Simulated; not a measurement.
Single-point calculation, with input and output: Ta2CS2

Ta2CS2 (P-3m1, 5 atoms in the cell), computed with DFT PBE+D3(BJ), scalar-relativistic, plane waves, PAW, no spin polarisation.

The structure derives from a Materials Project entry. Figures and captions count atoms from 1; the log counts them from 0 in places.

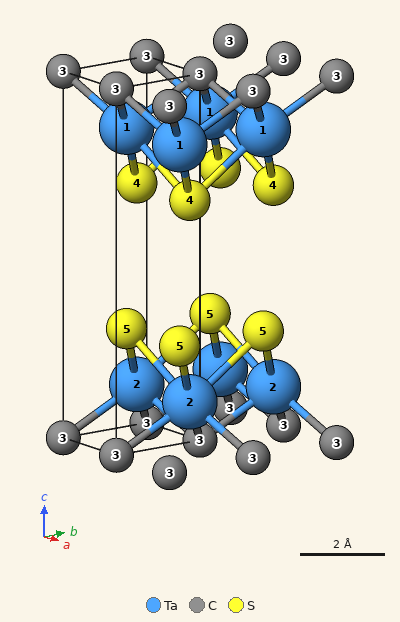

Figure 1. The structure (ball-and-stick view of the cell of the calculation, repeated 2 × 2 × 1, seen slightly off an axis; atoms are numbered from 1 in the order of the input).

**The input**
```yaml
crystal:
  lattice:
    - [3.2867645185, 0.0, 0.0]
    - [-1.6433822592, 2.8464215693, 0.0]
    - [0.0, 0.0, 8.82369465]
  atoms:
    - { symbol: Ta, position: [0.66666667, 0.33333333, 0.86582508] }
    - { symbol: Ta, position: [0.33333333, 0.66666667, 0.13417492] }
    - { symbol: C, position: [0.0, 0.0, 0.0] }
    - { symbol: S, position: [0.33333333, 0.66666667, 0.68411934] }
    - { symbol: S, position: [0.66666667, 0.33333333, 0.31588066] }
basis:
  ecutwfc: 420
kpoints:
  mp_grid: { grid: [6, 6, 2] }
hamiltonian:
  xc: pbe
  dispersion: d3bj
scf:
  occupations: { method: gaussian, width: 0.1 }
output:
  forces: true
  stress: true
  eigenvalues: true
```

Run on 2 threads of Intel Xeon (Sapphire Rapids), 16 GiB of memory available, shared host.

Command:
```bash
dft run input.yaml --threads 2 --pin off --max-ram 5120MiB --backend cpu --events-out ev --progress --plain --runs-dir out
```

**Log**
```
Engine: dft, x86_64-unknown-linux-gnu
Pseudopotentials: kind: paw
Pseudopotential: Ta, paw, valence charge 13, recommended cutoff 420 eV (normal), Ta.paw
Pseudopotential: C, paw, valence charge 4, recommended cutoff 420 eV (normal), C.paw
Pseudopotential: S, paw, valence charge 6, recommended cutoff 420 eV (normal), S.paw
Functional definition: PBE
  parameter kappa = 0.804
  parameter beta = 0.06672455060314922
  exchange = pbe_x(kappa = kappa, mu = beta*pi^2/3)
  correlation = pbe_c(beta = beta)
Crystal: 5 atoms, lattice volume = 82.550 Å³
Basis set: ecut = 420 eV, 1625 PW (Γ), exchange–correlation on 48×48×120 points (8 copies of the dense FFT grid, shifted against one another)
Bands: 26, of which v1, the nominal top of the filled ones, is band 21 counted from 1 (20 counted from 0)
Symmetry: 12 space group operations
Space group: P-3m1 (ITA 164), of the structure as read, at distance tolerance 4.4e-5 Å
k-points: 14 of 72
Non-local potential: Ta, projectors of the file, l = 0: 3, l = 1: 2, l = 2: 2, l = 3: 1
Non-local potential: C, projectors of the file, l = 0: 2, l = 1: 2, l = 2: 1
Non-local potential: S, projectors of the file, l = 0: 2, l = 1: 2, l = 2: 2
PAW form: soft (Blöchl's): semilocal exchange-correlation on the pseudo side does not see the compensation charge
PAW one-centre angular grid: Ta, 590 points (default); XC on 64 Gauss nodes
PAW one-centre angular grid: C, 110 points (default); XC on 64 Gauss nodes
PAW one-centre angular grid: S, 110 points (default); XC on 64 Gauss nodes
Initial density: superposition of atomic densities (neutral atoms: chi_scale 0, normalization atom), corrected by the library's trained network
Initial wavefunctions: pseudopotential atomic-orbital guess
Functional: x = pbe(κ = 0.804, μ = 0.2195149727645171), c = pbe(β = 0.06672455060314922)
SCF iter   1: F=—  HF=-21926.334977 eV  |F-HF|=—  |Δ(HF+E_count)|=         —  Δρ=4.47e-3  dr2=1.34e-1  ethr=1.77e-3  ⟨swp⟩=6.4  Hψ=1755  notcnv=0
preconditioner: auto → LDOS  [metal: Δε(μ)=0.013 eV  Ē_g=8.033 eV  σ=0.100 eV  W_gap=0.07  n_scr=24 (ndim 8)  ℏωp=20.8 eV  f_vac=0.031  D(μ)=3.19/eV (n_scr^D=36)  β→1.0]
SCF iter   2: F=—  HF=-21926.323269 eV  |F-HF|=—  |Δ(HF+E_count)|=   1.17e-2  Δρ=1.89e-3  dr2=4.88e-3  ethr=3.19e-4  ⟨swp⟩=1.5  Hψ=485  notcnv=0  defer=1
SCF iter   3: F=—  HF=-21926.322844 eV  |F-HF|=—  |Δ(HF+E_count)|=   4.25e-4  Δρ=1.08e-3  dr2=2.95e-3  ethr=1.16e-5  ⟨swp⟩=2.1  Hψ=540  notcnv=0  defer=1
SCF iter   4: F=—  HF=-21926.322244 eV  |F-HF|=—  |Δ(HF+E_count)|=   6.00e-4  Δρ=2.22e-4  dr2=6.55e-5  ethr=7.03e-6  ⟨swp⟩=2.0  Hψ=528  notcnv=0  defer=1
SCF iter   5: F=—  HF=-21926.322283 eV  |F-HF|=—  |Δ(HF+E_count)|=   3.84e-5  Δρ=5.12e-5  dr2=1.98e-6  ethr=1.56e-7  ⟨swp⟩=2.0  Hψ=537  notcnv=0  defer=1
SCF iter   6: F=—  HF=-21926.322284 eV  |F-HF|=—  |Δ(HF+E_count)|=   7.52e-7  Δρ=1.23e-5  dr2=1.02e-7  ethr=4.71e-9  ⟨swp⟩=2.1  Hψ=616  notcnv=0  defer=1
SCF iter   7: F=-21926.322284 eV  HF=-21926.322284 eV  |F-HF|=2.21e-9  |Δ(HF+E_count)|=   4.38e-8  Δρ=2.47e-6  dr2=2.70e-9  ethr=2.38e-10  ⟨swp⟩=9.5  Hψ=1770  notcnv=0
SCF 1 converged in 7 iterations: F = -21926.322284 eV  dr2 = 2.70e-9
  greatest PAW one-centre occupation: 0.999 electrons in one spin orbital (limit 2), on the Ta atom at site 1 (counted from 0), in its partial waves of l = 0
SCF converged after 7 iterations
Free energy (F): -21926.322284 eV
Harris-Foulkes:  -21926.322284 eV  (|F-HF|=2.21e-9)
Internal energy: -21926.307435 eV  (E = F + TS)
E sigma→0 (E₀):  -21926.314860 eV
Entropy (-TS):   -0.014848 eV (-2.970 meV/atom)
Fermi energy:    12.118394 eV
--- Per-component energies (eV) ---
  E_band       = -330.501856
  E_kinetic    = 1035.793331
  E_local      = -3446.152850  (includes V_loc(G=0)·N_el)
  E_nonlocal   = 112.094752
  E_hartree    = 1427.949508
  E_xc         = -681.305031
  E_vxc        = -645.341040  (∫ρ·V_xc dr)
  E_paw        = -18092.994162  (= ΣΔE_a)
  E_vpaw       = -242.795341  (= ΣTr[D̂ρ^β])
  E_aug_tail   = 0.000362  (compensation charges beyond the density's cutoff)
  E_ewald      = -2279.663165
  E_disp       = -2.030180  (pairwise vdW)
  E_smearing   = -0.014848  (= −TS)
  E_closure    = -0.000000  (closes the sum)
  Σ components = -21926.322284   (vs F -21926.322284, Δ=0.00e0)
--- Forces (eV/Å), atoms counted from 1 ---
  atom   1  Ta    -0.00000000     0.00000000     0.19798857
  atom   2  Ta     0.00000000    -0.00000000    -0.19798857
  atom   3  C     -0.00000000     0.00000000     0.00000000
  atom   4  S     -0.00000000     0.00000000    -0.20499650
  atom   5  S      0.00000000    -0.00000000     0.20499650
  max |Σ_I F_I| component: 2.78e-17 eV/Å
--- Stress (GPa, compression-positive) ---
       -3.085062       0.000000      -0.000000
       -0.000000      -3.085062       0.000000
       -0.000000       0.000000      -1.479321
  P = ⅓ Tr σ = -2.5498 GPa (-25.498 kbar)
--- Band table (eV; the first three rows and the last of 14) ---
  k-point 0: bands = ["-56.3122", "-56.2748", "-23.0731", "-22.7319", "-22.7319", "-22.6591", "-22.6591", "-22.6330", "-2.3111", "-1.5017", "0.3939", "5.2845", "7.3695", "7.3695", "7.8404", "10.0106", "10.0106", "11.0066", "11.5498", "11.5498", "12.0211", "12.0211", "12.1375", "14.0988", "14.0988", "14.3788"]
  k-point 1: bands = ["-56.3123", "-56.2748", "-23.0731", "-22.7319", "-22.7319", "-22.6591", "-22.6591", "-22.6330", "-2.2044", "-1.6926", "0.5387", "4.9859", "7.3674", "7.3674", "8.8814", "9.6787", "10.0314", "10.0314", "11.5589", "11.5589", "11.9640", "11.9640", "12.5288", "14.0989", "14.0989", "14.3305"]
  k-point 2: bands = ["-56.3058", "-56.2728", "-23.0496", "-22.8464", "-22.7643", "-22.7323", "-22.6686", "-22.6187", "-1.8470", "-1.2273", "0.4030", "5.8285", "6.5606", "7.5849", "8.5828", "8.6966", "9.6293", "9.9555", "10.6585", "10.8381", "11.3037", "12.8125", "13.0891", "14.1204", "14.8198", "15.0972"]
  k-point 13: bands = ["-56.2743", "-56.2743", "-23.0407", "-23.0254", "-23.0254", "-22.8524", "-22.6952", "-22.6952", "-0.1467", "-0.1467", "0.8865", "6.2521", "6.2521", "7.1048", "7.2029", "8.3904", "8.4619", "8.4619", "8.9138", "8.9138", "13.1695", "13.1695", "13.3988", "15.2989", "15.2989", "15.3091"]
```

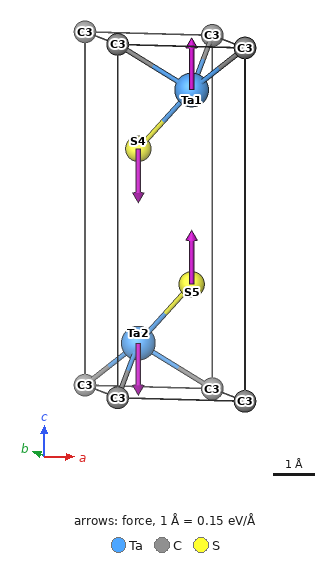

Figure 2. Forces on the atoms as pink arrows (ball-and-stick view of the cell of the calculation, seen at an oblique angle; atoms are numbered from 1 in the order of the input). The largest act on S4, S5 (0.20 eV/Å); Ta1, Ta2 (0.20 eV/Å). The geometry is not a stationary point of this energy.

**Results in brief**

```tsv
quantity	value
outcome	converged
space group (tolerance 0.01 Å)	P-3m1 (164)
electrons treated	42
free energy	−21926.3223 eV
Fermi energy	12.118 eV
gap on the k-point mesh	none (metallic)
pressure	−2.55 GPa
largest force (length of the vector)	0.205 eV/Å
wall time	1.9 s (CPU time 2.6 s)
peak memory	0.41 GiB
```

Spin–orbit coupling is left out, which matters for Ta.
